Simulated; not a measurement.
# Single-point calculation, with input and output: BaSi₂

- system: BaSi₂ (3 atoms in the cell)
- method: DFT, PBE, plane waves, PAW, no spin polarisation

The structure derives from a Materials Project entry. Figures and captions count atoms from 1; the log counts them from 0 in places.

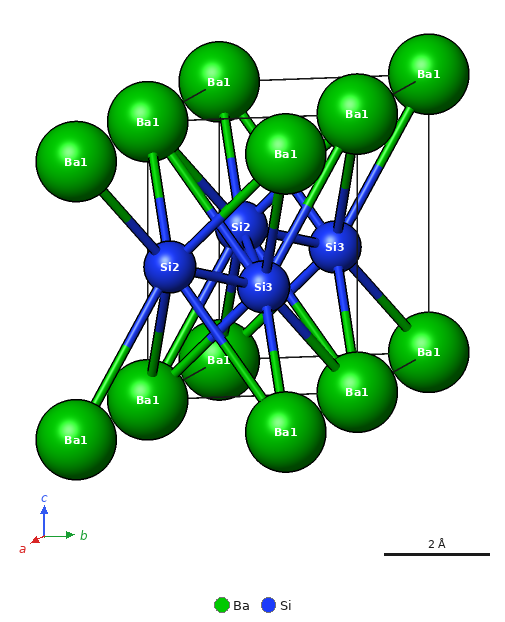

**Figure 1.** The structure as given in the input (ball-and-stick view of the cell of the calculation, repeated 2 × 1 × 1, seen slightly off an axis; atoms are numbered from 1 in the order of the input).

### The input
```yaml
crystal:
  lattice:
    - [4.0620253061, 0.0, 0.0]
    - [-2.0310126531, 3.5178171059, 0.0]
    - [0.0, 0.0, 5.40910811]
  atoms:
    - { symbol: Ba, position: [0.0, 0.0, 0.0] }
    - { symbol: Si, position: [0.66666667, 0.33333333, 0.56423585] }
    - { symbol: Si, position: [0.33333333, 0.66666667, 0.43576415] }
basis:
  ecutwfc: 240.0
kpoints:
  mp_grid: { grid: [6, 6, 4] }
hamiltonian:
  xc: pbe
scf:
  occupations: { method: gaussian, width: 0.1 }
output:
  forces: true
  stress: true
  eigenvalues: true
```

Hardware: 1 thread of Arm Neoverse V1, 24 GiB of memory available, shared host.

Command:
```bash
dft run input.yaml --threads 1 --pin off --max-ram 2560MiB --backend cpu --events-out ev --progress --plain --runs-dir out
```

### What the program printed
```
Warning: basis.ecutwfc = 240 eV is below the records' recommended 420 eV, and the density's cutoff is lower with it unless basis.ecutrho_ratio is high enough to keep the records' density cutoff: compare with a run at a higher cutoff
Engine: dft, aarch64-unknown-linux-gnu
Pseudopotentials: kind: paw
Pseudopotential: Ba, paw, valence charge 10, recommended cutoff 420 eV (normal), Ba.paw
Pseudopotential: Si, paw, valence charge 4, recommended cutoff 420 eV (normal), Si.paw
Functional definition: PBE
  parameter kappa = 0.804
  parameter beta = 0.06672455060314922
  exchange = pbe_x(kappa = kappa, mu = beta*pi^2/3)
  correlation = pbe_c(beta = beta)
Crystal: 3 atoms, lattice volume = 77.293 Å³
Basis set: ecut = 240 eV, 649 PW (Γ), exchange–correlation on 48×48×60 points (8 copies of the dense FFT grid, shifted against one another)
Bands: 13, of which v1, the nominal top of the filled ones, is band 9 counted from 1 (8 counted from 0)
Symmetry: 12 space group operations
Space group: P-3m1 (ITA 164), of the structure as read, at distance tolerance 4.3e-5 Å
k-points: 24 of 144
Non-local potential: Ba, projectors of the file, l = 0: 3, l = 1: 2, l = 2: 2, l = 3: 2
Non-local potential: Si, projectors of the file, l = 0: 2, l = 1: 2, l = 2: 2
PAW form: soft (Blöchl's): semilocal exchange-correlation on the pseudo side does not see the compensation charge
PAW one-centre angular grid: Ba, 194 points (default); XC on 64 Gauss nodes
PAW one-centre angular grid: Si, 110 points (default); XC on 64 Gauss nodes
Initial density: superposition of atomic densities (neutral atoms: chi_scale 0, normalization atom), corrected by the library's trained network
Initial wavefunctions: pseudopotential atomic-orbital guess
Functional: x = pbe(κ = 0.804, μ = 0.2195149727645171), c = pbe(β = 0.06672455060314922)
SCF iter   1: F=—  HF=-7222.021441 eV  |F-HF|=—  |Δ(HF+E_count)|=         —  Δρ=4.07e-3  dr2=8.28e-3  ethr=1.77e-3  ⟨swp⟩=5.7  Hψ=1996  notcnv=0
preconditioner: auto → Kerker (q_TF=auto, 2.140 Å⁻¹)  [metal: Δε(μ)=0.082 eV  Ē_g=9.874 eV  σ=0.100 eV  W_gap=0.44  n_scr=20 (ndim 8)  ℏωp=16.9 eV  f_vac=0.000  D(μ)=1.29/eV (n_scr^D=2)]
SCF iter   2: F=—  HF=-7222.021601 eV  |F-HF|=—  |Δ(HF+E_count)|=   1.60e-4  Δρ=2.33e-3  dr2=3.65e-3  ethr=4.60e-5  ⟨swp⟩=1.1  Hψ=528  notcnv=0
SCF iter   3: F=—  HF=-7222.021677 eV  |F-HF|=—  |Δ(HF+E_count)|=   7.54e-5  Δρ=2.91e-4  dr2=3.70e-5  ethr=2.03e-5  ⟨swp⟩=2.3  Hψ=438  notcnv=0
SCF iter   4: F=—  HF=-7222.021461 eV  |F-HF|=—  |Δ(HF+E_count)|=   2.16e-4  Δρ=8.54e-5  dr2=4.93e-6  ethr=2.06e-7  ⟨swp⟩=2.2  Hψ=491  notcnv=0
SCF iter   5: F=—  HF=-7222.021463 eV  |F-HF|=—  |Δ(HF+E_count)|=   2.83e-6  Δρ=1.61e-5  dr2=3.18e-7  ethr=2.74e-8  ⟨swp⟩=2.7  Hψ=478  notcnv=0
SCF iter   6: F=-7222.021463 eV  HF=-7222.021463 eV  |F-HF|=3.27e-10  |Δ(HF+E_count)|=   1.17e-7  Δρ=2.76e-6  dr2=8.75e-9  ethr=5.56e-10  ⟨swp⟩=5.1  Hψ=1517  notcnv=0
SCF 1 converged in 6 iterations: F = -7222.021463 eV  dr2 = 8.75e-9
  greatest PAW one-centre occupation: 0.960 electrons in one spin orbital (limit 2), on the Ba atom at site 0 (counted from 0), in its partial waves of l = 0
SCF converged after 6 iterations
Free energy (F): -7222.021463 eV
Harris-Foulkes:  -7222.021463 eV  (|F-HF|=3.27e-10)
Internal energy: -7222.015272 eV  (E = F + TS)
E sigma→0 (E₀):  -7222.018368 eV
Entropy (-TS):   -0.006192 eV (-2.064 meV/atom)
Fermi energy:    8.573869 eV
--- Per-component energies (eV) ---
  E_band       = -22.994826
  E_kinetic    = 248.251760
  E_local      = -294.390387  (includes V_loc(G=0)·N_el)
  E_nonlocal   = 109.062972
  E_hartree    = 92.192455
  E_xc         = -278.763293
  E_vxc        = -229.640976  (∫ρ·V_xc dr)
  E_paw        = -6251.304697  (= ΣΔE_a)
  E_vpaw       = -40.664001  (= ΣTr[D̂ρ^β])
  E_aug_tail   = 0.000111  (compensation charges beyond the density's cutoff)
  E_ewald      = -847.064194
  E_smearing   = -0.006192  (= −TS)
  E_closure    = 0.000000  (closes the sum)
  Σ components = -7222.021463   (vs F -7222.021463, Δ=0.00e0)
--- Forces (eV/Å), atoms counted from 1 ---
  atom   1  Ba    -0.00000000     0.00000000     0.00000000
  atom   2  Si    -0.00000000     0.00000000    -0.07679953
  atom   3  Si     0.00000000     0.00000000     0.07679953
  max |Σ_I F_I| component: 2.78e-17 eV/Å
--- Stress (GPa, compression-positive) ---
        0.363159       0.000000       0.000000
       -0.000000       0.363159      -0.000000
        0.000000      -0.000000      -1.146494
  P = ⅓ Tr σ = -0.1401 GPa (-1.401 kbar)
--- Band table (eV; the first three rows and the last of 24) ---
  k-point 0: bands = ["-19.2266", "-4.7016", "-4.0902", "-4.0902", "-2.2301", "5.6282", "6.9556", "6.9556", "7.4938", "8.9640", "10.7172", "10.7172", "11.9560"]
  k-point 1: bands = ["-19.2282", "-4.9180", "-4.0887", "-4.0887", "-1.7774", "4.6844", "7.0453", "7.0453", "8.4308", "9.0961", "10.0659", "10.0659", "11.4014"]
  k-point 2: bands = ["-19.2194", "-5.0900", "-4.0835", "-4.0835", "-1.3245", "3.9772", "7.1540", "7.1540", "8.9926", "9.6525", "9.6525", "9.8342", "10.5916"]
  k-point 23: bands = ["-19.1226", "-4.7399", "-4.7399", "-4.5261", "0.5839", "0.5839", "4.6510", "7.2488", "7.2488", "10.4699", "11.6679", "11.6679", "12.6085"]
```

### Results in brief

| quantity | value |
| --- | --- |
| outcome | converged |
| space group (tolerance 0.01 Å) | P-3m1 (164) |
| electrons treated | 18 |
| free energy | −7222.0215 eV |
| Fermi energy | 8.574 eV |
| gap on the k-point mesh | none (metallic) |
| pressure | −0.14 GPa |
| largest force (length of the vector) | 0.077 eV/Å |
| wall time | 1.2 s |
| peak memory | 0.28 GiB |

### Remarks

These settings are looser than, or depart from, a standard set-up, so the numbers are not reference values for this system. The k-point mesh is coarse (a preliminary or cheap run), so energies and forces are approximate. The program warns: the cutoff is below the recommended one.
